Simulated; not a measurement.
Ta2N

Input

```
crystal:
  lattice:
    - [3.0700586146, 0.0, 0.0]
    - [-1.5350293073, 2.6587487513, 0.0]
    - [0.0, 0.0, 4.8809490364]
  atoms:
    - { symbol: Ta, position: [0.3333333333, 0.6666666667, 0.2528761941] }
    - { symbol: Ta, position: [0.6666666667, 0.3333333333, 0.7471238059] }
    - { symbol: "N", position: [0.0, 0.0, 0.0] }
basis:
  ecutwfc: 420
kpoints:
  mp_grid: { grid: [18, 18, 10] }
hamiltonian:
  xc: pbesol
scf:
  occupations: { method: gaussian, width: 0.1 }
output:
  forces: true
  stress: true
  eigenvalues: true
  write_density: true
  write_potential: true
  elf: true
  volumetric_format: npy
relax:
  adjacent_minimum: "off"
  f_tol: 0.01
  max_steps: 60
  cell: { stress_tol: 0.1 }
```

Command:

```sh
dft run input.yaml --threads 1 --pin off --max-ram 2560MiB --backend cpu --events-out ev --progress --plain --runs-dir out
```

Below, planes, directions and counts refer to the conventional cell (a = 3.08 Å, b = 3.08 Å, c = 4.82 Å, α = 90.00°, β = 90.00°, γ = 120.00°).

The fields are those of the run's last geometry, not of the input's.

Space group P-3m1; computed without spin polarisation.

Level of theory: DFT PBEsol, scalar-relativistic, plane waves, PAW.

What will maps of the valence pseudo-density and electron localisation function show?

Answer. Ta–N (2.16 Å): ρ is about 0.62 e/Å³ halfway; the ELF peaks at about 0.80 in the valence shell of N, 0.6 Å from its nucleus, and drops to about 0.20 between the two atoms; no shared electron pair shows on this line.
Ta–Ta (2.97 Å): ρ is about 0.28 e/Å³ halfway; the ELF is about 0.35 at the midpoint.
Ta–Ta (3.03 Å): ρ is about 0.26 e/Å³ halfway; the ELF is about 0.20 at the midpoint (no localised pair shows between them).
The ELF has a maximum of about 0.75 in the space between the atoms, 1.8 Å from four Ta atoms, on no atom or two-centre bond.

Does the calculation give a band gap?

Answer. It has no gap at the Fermi level in this calculation; for some compounds with open d or f shells that is a failure of the functional, or of the magnetic order tried, and not a property.

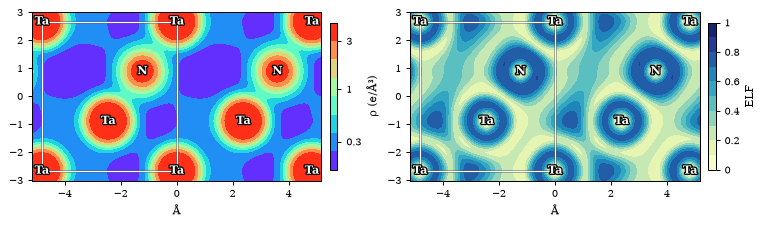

Computed valence pseudo-density and electron localisation function on the (110) plane of the conventional cell, in this order. 

The PBEsol cell relaxation behind this (3 atoms in its input) took 88 s on one thread of Arm Neoverse V2, with a peak memory of 0.5 GiB. The host was shared, and the program was a development build.
